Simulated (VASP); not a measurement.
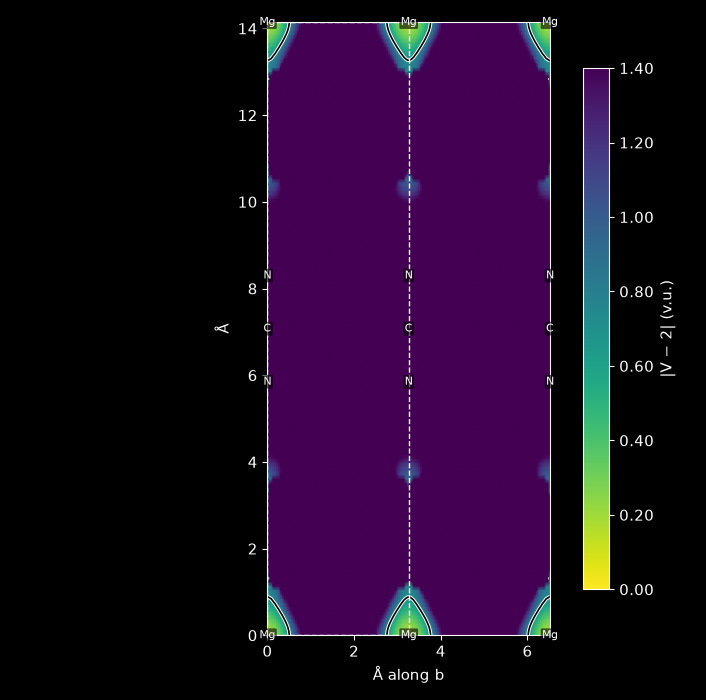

Bond-valence mismatch |V − 2| for Mg2+ in MgCN₂ in space group R-3m on the section x = 0.000 (parallel to b and c; the dashed line is one cell); the black line is the 0.7 v.u. contour, and values above the scale's top are cut off.

At each point the valence sum V of a Mg2+ ion is computed from the anions within 5 Å (s = exp((R0 − d)/b), R0 fitted to published crystal structures with b = 0.37 Å; R0: Mg2+–N 1.814 Å). Points too close to the other cations are excluded (2.1 Å from C). The other Mg2+ ions are ignored. This is an empirical screen for pathways, not an energy calculation.

The cell is taken from a cell listed in the Materials Project, as set up for an electronic-structure calculation.

```xyz
12
Lattice="3.2601 0.0000 0.0000 -1.6300 2.8233 0.0000 0.0000 0.0000 14.1470" Properties=species:S:1:pos:R:3 pbc="T T T"
Mg    0.0000    0.0000    0.0000
N     0.0000    1.8822    3.5829
N     0.0000    1.8822    1.1327
C     0.0000    1.8822    2.3578
Mg    1.6300    0.9411    4.7157
N     0.0000    0.0000    8.2986
N     0.0000    0.0000    5.8484
C     0.0000    0.0000    7.0735
Mg    0.0000    1.8822    9.4314
N     1.6300    0.9411   13.0143
N     1.6300    0.9411   10.5641
C     1.6300    0.9411   11.7892
```

**In the whole crystal, how are the regions below 0.7 v.u. connected (counting the regions that come within 0.6 Å of a Mg site)?**

No path at this level: the regions are isolated pockets that do not connect across cells.

**At which mismatch do paths open?**

No path opens below 1.4 v.u. These are grid estimates, good to about 0.1 v.u.

**What is the valence sum at the Mg sites themselves?**

2.17 v.u., against the formal 2.

The PBE single point behind this (4 atoms in its input) needed 95 s on one MPI rank of Intel Xeon Platinum 8559C (Emerald Rapids). The command was `mpirun -np 1 vasp_std > vasp.out`. The host was shared, so the time is rough.
